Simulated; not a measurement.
## Run report: MgO, geometry relaxation (part 2 of 2)

MgO (Fm-3m, 2 atoms in the cell); DFT, PBE, plane waves, PAW, no spin polarisation; cutoff 420 eV, 10×10×10 k-mesh, Gaussian smearing of 0.02 eV. The structure derives from a Materials Project entry. The settings are looser than a standard set-up, so the numbers are not reference values.

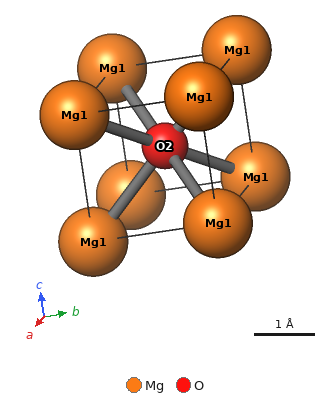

Fig. 1: The geometry at step 3 of the log (ball-and-stick view of the cell of the calculation, seen slightly off an axis; atoms are numbered from 1 in the order of the input).

## What the program printed, continued
```
SCF iter   1: F=—  HF=-2494.138753 eV  |F-HF|=—  |Δ(HF+E_count)|=         —  Δρ=2.17e-4  dr2=7.08e-6  ethr=4.69e-8  ⟨swp⟩=2.4  Hψ=3930  notcnv=0
preconditioner: auto → none  [insulator: Δε(μ)=4.461 eV  Ē_g=18.203 eV  σ=0.020 eV  W_gap=1.00  n_scr=8 (ndim 8)  ℏωp=23.9 eV  f_vac=0.000  D(μ)=0.00/eV (n_scr^D=0)  ε∞_Penn≈2.7]
SCF iter   2: F=—  HF=-2494.138739 eV  |F-HF|=—  |Δ(HF+E_count)|=   1.44e-5  Δρ=7.72e-5  dr2=9.85e-7  ethr=4.43e-8  ⟨swp⟩=2.6  Hψ=746  notcnv=0
iter 3 did not close the SCF: its close was put off for the readings that it lacked (scf_convergence_deferred on its scf_iter line)
SCF iter   3: F=-2494.138739 eV  HF=-2494.138739 eV  |F-HF|=5.51e-9  |Δ(HF+E_count)|=   9.63e-8  Δρ=1.41e-5  dr2=2.73e-8  ethr=6.15e-9  ⟨swp⟩=2.0  Hψ=737  notcnv=0
iter 4 did not close the SCF: its close was put off for the readings that it lacked (scf_convergence_deferred on its scf_iter line)
SCF iter   4: F=-2494.138739 eV  HF=-2494.138739 eV  |F-HF|=1.78e-10  |Δ(HF+E_count)|=   1.02e-8  Δρ=1.32e-6  dr2=3.93e-10  ethr=1.71e-10  ⟨swp⟩=2.0  Hψ=742  notcnv=0
iter 5 did not close the SCF: its close was put off for the readings that it lacked (scf_convergence_deferred on its scf_iter line)
SCF iter   5: F=-2494.138739 eV  HF=-2494.138739 eV  |F-HF|=1.00e-11  |Δ(HF+E_count)|=  8.46e-11  Δρ=4.25e-7  dr2=1.44e-11  ethr=2.45e-12  ⟨swp⟩=2.6  Hψ=874  notcnv=0
SCF iter   6: F=-2494.138739 eV  HF=-2494.138739 eV  |F-HF|=0.00e0  |Δ(HF+E_count)|=  4.55e-12  Δρ=2.58e-8  dr2=4.49e-14  ethr=1.00e-12  ⟨swp⟩=4.0  Hψ=2218  notcnv=0
SCF 6 converged in 6 iterations: F = -2494.138739 eV  dr2 = 4.49e-14
relax step   6: F+E_penalty+E_count = -2494.13873881 eV  Δ(F+E_penalty+E_count) = +1.131e-4 eV  max|allowed force component| = 6.598e-30 eV/Å  Δτ_max = 0.0000 Å  P = +0.017 GPa  Ω = 19.240 Å³  energy of the carried Pulay correction = -1.621e-4 eV  (6 SCF iters, dr2 threshold 2.00e-7 eV, accepted)
iter 1 solved again at ethr=1.26e-7 eV; its pass at ethr=3.10e-3 eV (dr2=2.01e-5 eV) is discarded
SCF iter   1: F=—  HF=-2494.138980 eV  |F-HF|=—  |Δ(HF+E_count)|=         —  Δρ=2.75e-5  dr2=2.31e-8  ethr=1.26e-7  ⟨swp⟩=3.0  Hψ=4856  notcnv=0
preconditioner: auto → none  [insulator: Δε(μ)=4.462 eV  Ē_g=18.204 eV  σ=0.020 eV  W_gap=1.00  n_scr=8 (ndim 8)  ℏωp=23.9 eV  f_vac=0.000  D(μ)=0.00/eV (n_scr^D=0)  ε∞_Penn≈2.7]
SCF iter   2: F=—  HF=-2494.138969 eV  |F-HF|=—  |Δ(HF+E_count)|=   1.08e-5  Δρ=1.19e-5  dr2=3.46e-9  ethr=1.44e-10  ⟨swp⟩=2.0  Hψ=939  notcnv=0
SCF iter   3: F=—  HF=-2494.138969 eV  |F-HF|=—  |Δ(HF+E_count)|=   8.79e-9  Δρ=2.76e-6  dr2=1.78e-10  ethr=2.17e-11  ⟨swp⟩=2.0  Hψ=752  notcnv=0
iter 4 did not close the SCF: its close was put off for the readings that it lacked (scf_convergence_deferred on its scf_iter line)
SCF iter   4: F=-2494.138969 eV  HF=-2494.138969 eV  |F-HF|=5.00e-12  |Δ(HF+E_count)|=  5.98e-10  Δρ=1.89e-7  dr2=1.47e-12  ethr=1.11e-12  ⟨swp⟩=2.0  Hψ=752  notcnv=0
iter 5 did not close the SCF: its close was put off for the readings that it lacked (scf_convergence_deferred on its scf_iter line)
SCF iter   5: F=-2494.138969 eV  HF=-2494.138969 eV  |F-HF|=4.55e-13  |Δ(HF+E_count)|=  5.46e-12  Δρ=4.91e-8  dr2=1.72e-13  ethr=1.00e-12  ⟨swp⟩=1.0  Hψ=564  notcnv=0
iter 6 did not close the SCF: its close was put off for the readings that it lacked (scf_convergence_deferred on its scf_iter line)
SCF iter   6: F=-2494.138969 eV  HF=-2494.138969 eV  |F-HF|=0.00e0  |Δ(HF+E_count)|=  4.55e-13  Δρ=1.56e-9  dr2=2.22e-16  ethr=1.00e-12  ⟨swp⟩=1.0  Hψ=564  notcnv=0
iter 7 did not close the SCF: its close was put off for the readings that it lacked (scf_convergence_deferred on its scf_iter line)
SCF iter   7: F=-2494.138969 eV  HF=-2494.138969 eV  |F-HF|=9.09e-13  |Δ(HF+E_count)|=  4.55e-13  Δρ=2.55e-10  dr2=3.61e-18  ethr=1.00e-12  ⟨swp⟩=1.0  Hψ=564  notcnv=0
SCF iter   8: F=-2494.138969 eV  HF=-2494.138969 eV  |F-HF|=4.55e-13  |Δ(HF+E_count)|=    0.00e0  Δρ=5.40e-11  dr2=3.80e-19  ethr=1.00e-12  ⟨swp⟩=1.9  Hψ=1360  notcnv=0
SCF 7 converged in 8 iterations: F = -2494.138969 eV  dr2 = 3.80e-19
relax step   7: F+E_penalty+E_count = -2494.13896890 eV  Δ(F+E_penalty+E_count) = -2.301e-4 eV  max|allowed force component| = 5.555e-30 eV/Å  Δτ_max = 0.0000 Å  P = +0.025 GPa  Ω = 19.240 Å³  stress off target by 2.53e-2 GPa  SCF on the basis re-selected at this cell (its energy is not comparable with the rows above)  (8 SCF iters)
```

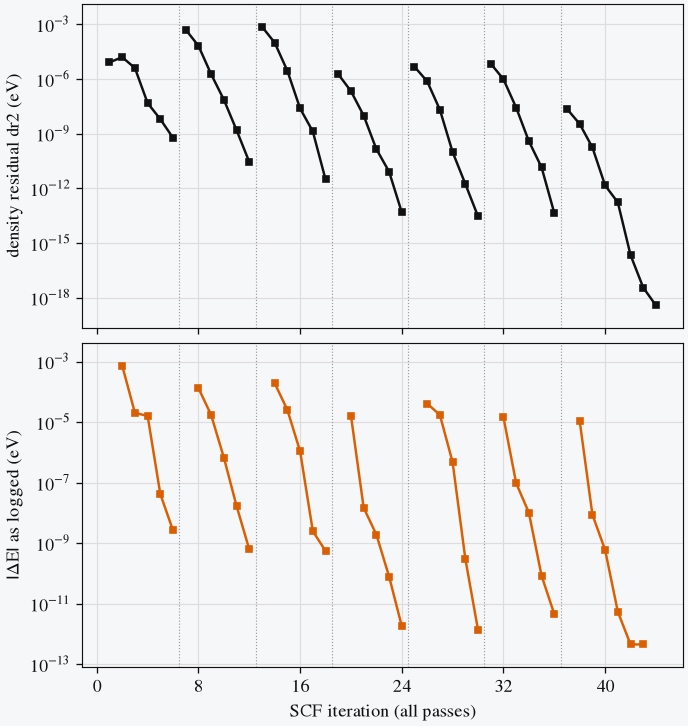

Fig. 2: Convergence of the self-consistent field: density residual dr2 and size of the energy change against the SCF iteration. The dotted lines part the SCF passes of the relaxation: geometry steps, rejected trials and re-solves on a re-selected basis. The 7 passes take 6 to 8 iterations each, 44 in all.

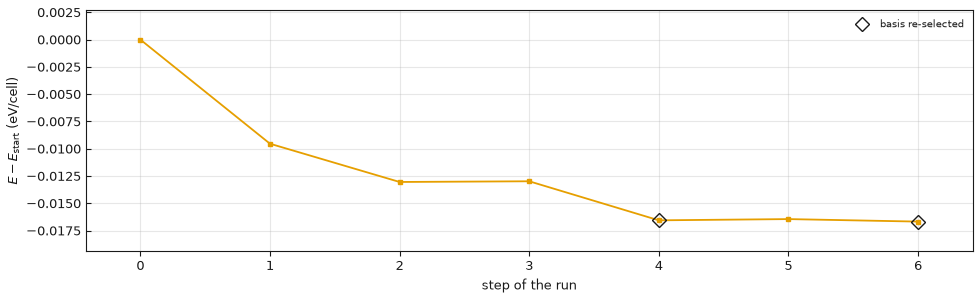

Fig. 3: Progress of the relaxation, step by step (the first geometry is step 0 here and step 1 in the log).

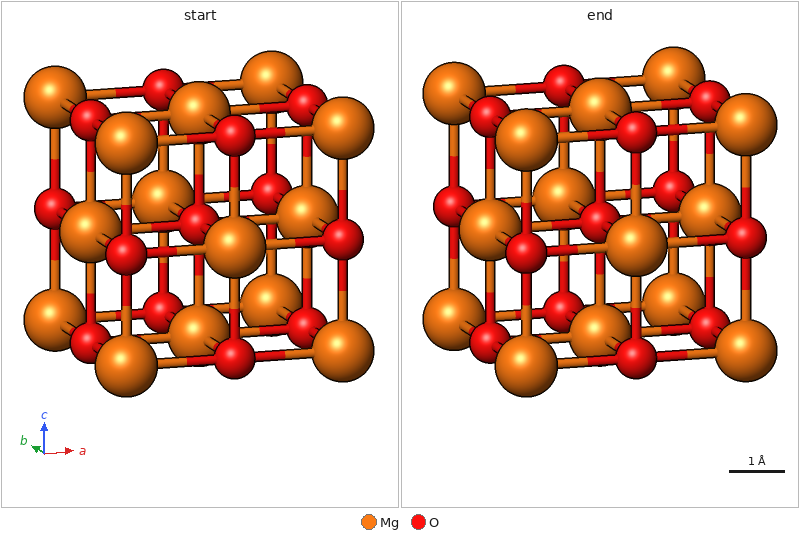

Fig. 4: Before (left) and after (right) the relaxation, at one scale (ball-and-stick view of the cell 4 times as large as that of the calculation, set on its symmetry axes, seen slightly off an axis). The atoms keep their places relative to the cell (all moves are under 0.005 Å). The volume changes by +4.3 %, with a = b = c 4.194 → 4.254 Å (+1.4 %). Among the contacts that change: Mg1–O2 2.097 → 2.127 Å. The space group stays Fm-3m (No. 225). Over 4 geometry steps the energy falls by 16.4 meV per cell of the calculation. All forces vanish by symmetry, so only the cell relaxes. Pressure: 6.91 GPa at the start and 0.03 GPa at the end. The energy change given includes the shifts at the re-selections in mid-walk, which come without any move. A last SCF at the same geometry on a re-selected plane-wave basis shifts the energy by −0.2 meV per cell of the calculation. (Atoms are counted from 1 in the order of the input.)

```
basis re-selected at this cell: Δ(F+E_penalty+E_count) = -2.301e-4 eV, ΔP = +0.008 GPa vs the last step (what re-selecting the basis moved, of the pressure what is left beyond the Pulay correction that the steps carried, after the strain that the cell walked since its last selection, with what the two solves' SCF thresholds leave and, on support functions, any second-order correction that the steps lacked; it is no measure of the basis error at this ecutwfc). This SCF's stress stands 2.53e-2 GPa from its target on what of the cell is left free (relax.cell.stress_tol is 5.00e-2 GPa) and its largest allowed force component is 5.55e-30 eV/Å (relax.f_tol is 5.00e-3 eV/Å): within both
SCF converged after 8 iterations
Free energy (F): -2494.138969 eV
Harris-Foulkes:  -2494.138969 eV  (|F-HF|=4.55e-13)
Internal energy: -2494.138969 eV  (E = F + TS)
E sigma→0 (E₀):  -2494.138969 eV
Fermi energy:    10.006632 eV
--- Per-component energies (eV) ---
  E_band       = -298.628652
  E_kinetic    = 255.007510
  E_local      = -1620.899794  (includes V_loc(G=0)·N_el)
  E_nonlocal   = 142.755894
  E_hartree    = 560.941541
  E_xc         = -105.024079
  E_vxc        = -134.567981  (∫ρ·V_xc dr)
  E_paw        = -450.143865  (= ΣΔE_a)
  E_vpaw       = -62.809833  (= ΣTr[D̂ρ^β])
  E_aug_tail   = 0.002471  (compensation charges beyond the density's cutoff)
  E_ewald      = -1276.778647
  E_smearing   = -0.000000  (= −TS)
  E_closure    = 0.000000  (closes the sum)
  Σ components = -2494.138969   (vs F -2494.138969, Δ=0.00e0)
--- Forces (eV/Å), atoms counted from 1 ---
  atom   1  Mg    -0.00000000    -0.00000000    -0.00000000
  atom   2  O      0.00000000    -0.00000000    -0.00000000
  max |Σ_I F_I| component: 1.20e-29 eV/Å
--- Stress (GPa, compression-positive) ---
        0.025302      -0.000000      -0.000000
       -0.000000       0.025302      -0.000000
       -0.000000      -0.000000       0.025302
  P = ⅓ Tr σ = 0.0253 GPa (0.253 kbar)
--- Band table (eV; the first three rows and the last of 47) ---
  k-point 0: bands = ["-64.6263", "-31.3508", "-31.3508", "-31.3508", "-9.3303", "7.7755", "7.7755", "7.7755", "12.2376", "23.4267", "23.4267", "23.4267"]
  k-point 1: bands = ["-64.6256", "-31.3581", "-31.3515", "-31.3515", "-9.2270", "7.1301", "7.7110", "7.7110", "12.8682", "22.1804", "23.6544", "23.6544"]
  k-point 2: bands = ["-64.6237", "-31.3774", "-31.3535", "-31.3535", "-8.9436", "5.8420", "7.5492", "7.5492", "14.0669", "20.6588", "24.1015", "24.1015"]
  k-point 46: bands = ["-64.6164", "-31.4021", "-31.3900", "-31.3780", "-7.8230", "4.5627", "5.3429", "6.1004", "18.6409", "19.2870", "19.7345", "23.3293"]
--- Relaxed structure (5 steps of the walk, 5 accepted, 2 SCFs on fresh bases) ---
  F+E_penalty+E_count = -2494.13896890 eV   max|allowed force component| = 5.555e-30 eV/Å   (the final SCF, on the basis selected at the relaxed cell)
  cell:  # Å, volume = 19.2401 Å³
    - [8.407363854277724e-34, 2.1267948278081343, 2.1267948278081343]
    - [2.1267948278081343, 5.5412170857739545e-34, 2.1267948278081343]
    - [2.1267948278081343, 2.1267948278081343, 1.1783047826071053e-33]
  atoms:
    - { symbol: Mg, position: [-4.424684116516337e-36, 4.903028345322224e-36, 3.9463398876799965e-36] }
    - { symbol: O, position: [0.5, 0.5, 0.5] }
```

## Trajectory as extended XYZ (Å, eV, eV/Å), 7 frames, from step=1 to step=7
```
2
Lattice="0.0000 2.0970 2.0970 2.0970 0.0000 2.0970 2.0970 2.0970 0.0000" Properties=species:S:1:pos:R:3:forces:R:3 step=1 energy=-2494.12230 pressure_GPa=6.91
Mg    0.0000    0.0000    0.0000    0.0000   0.0000   0.0000
O     2.0970    2.0970    2.0970    0.0000   0.0000   0.0000
2
Lattice="0.0000 2.1092 2.1092 2.1092 0.0000 2.1092 2.1092 2.1092 0.0000" Properties=species:S:1:pos:R:3:forces:R:3 step=2 energy=-2494.13183 pressure_GPa=3.80
Mg    0.0000    0.0000    0.0000    0.0000   0.0000   0.0000
O     2.1092    2.1092    2.1092    0.0000   0.0000   0.0000
2
Lattice="0.0000 2.1245 2.1245 2.1245 0.0000 2.1245 2.1245 2.1245 0.0000" Properties=species:S:1:pos:R:3:forces:R:3 step=3 energy=-2494.13534 pressure_GPa=0.18
Mg    0.0000    0.0000    0.0000    0.0000   0.0000   0.0000
O     2.1245    2.1245    2.1245    0.0000   0.0000   0.0000
2
Lattice="0.0000 2.1252 2.1252 2.1252 0.0000 2.1252 2.1252 2.1252 0.0000" Properties=species:S:1:pos:R:3:forces:R:3 step=4 energy=-2494.13528 pressure_GPa=0.01
Mg    0.0000    0.0000    0.0000    0.0000   0.0000   0.0000
O     2.1252    2.1252    2.1252    0.0000   0.0000   0.0000
2
Lattice="0.0000 2.1252 2.1252 2.1252 0.0000 2.1252 2.1252 2.1252 0.0000" Properties=species:S:1:pos:R:3:forces:R:3 step=5 energy=-2494.13885 pressure_GPa=0.35
Mg    0.0000    0.0000    0.0000    0.0000   0.0000   0.0000
O     2.1252    2.1252    2.1252    0.0000   0.0000   0.0000
2
Lattice="0.0000 2.1268 2.1268 2.1268 0.0000 2.1268 2.1268 2.1268 0.0000" Properties=species:S:1:pos:R:3:forces:R:3 step=6 energy=-2494.13874 pressure_GPa=0.02
Mg    0.0000    0.0000    0.0000    0.0000   0.0000   0.0000
O     2.1268    2.1268    2.1268    0.0000   0.0000   0.0000
2
Lattice="0.0000 2.1268 2.1268 2.1268 0.0000 2.1268 2.1268 2.1268 0.0000" Properties=species:S:1:pos:R:3:forces:R:3 step=7 energy=-2494.13897 pressure_GPa=0.03
Mg    0.0000    0.0000    0.0000    0.0000   0.0000   0.0000
O     2.1268    2.1268    2.1268    0.0000   0.0000   0.0000
```

The run was set up as follows.

## Input file
```yaml
crystal:
  lattice:
    - [0.0, 2.09700139, 2.09700139]
    - [2.09700139, 0.0, 2.09700139]
    - [2.09700139, 2.09700139, 0.0]
  atoms:
    - { symbol: Mg, position: [0.0, 0.0, 0.0] }
    - { symbol: O, position: [0.5, 0.5, 0.5] }
basis:
  ecutwfc: 420
kpoints:
  mp_grid: { grid: [10, 10, 10] }
hamiltonian:
  xc: pbe
scf:
  occupations: { method: gaussian, width: 0.02 }
output:
  forces: true
  stress: true
  eigenvalues: true
  write_density: true
  write_potential: true
  elf: true
  volumetric_format: npy
relax:
  adjacent_minimum: "off"
  f_tol: 0.005
  max_steps: 80
  cell: { stress_tol: 0.05 }
```

Launched with:
```bash
dft run input.yaml --threads 4 --pin off --max-ram 8192MiB --backend cpu --events-out ev --progress --plain --runs-dir out
```

## Key numbers

- outcome: converged
- space group (tolerance 0.01 Å): Fm-3m (225)
- electrons treated: 16
- free energy: −2494.1390 eV
- Fermi energy: 10.007 eV
- gap on the k-point mesh: 4.46 eV
- pressure: 0.03 GPa
- final volume: 19.24 Å³
- largest force (length of the vector) at the end: under 0.001 eV/Å
- final cell: a = 3.008 Å, b = 3.008 Å, c = 3.008 Å, α = 60.00°, β = 60.00°, γ = 60.00°
- hardware: 4 threads of AMD EPYC (Zen 3), 189 GiB of memory available, shared host
- wall time: 7 s (CPU time 14 s)
- peak memory: 0.31 GiB

## Remarks

These settings are looser than, or depart from, a standard set-up, so the numbers are not reference values for this system.
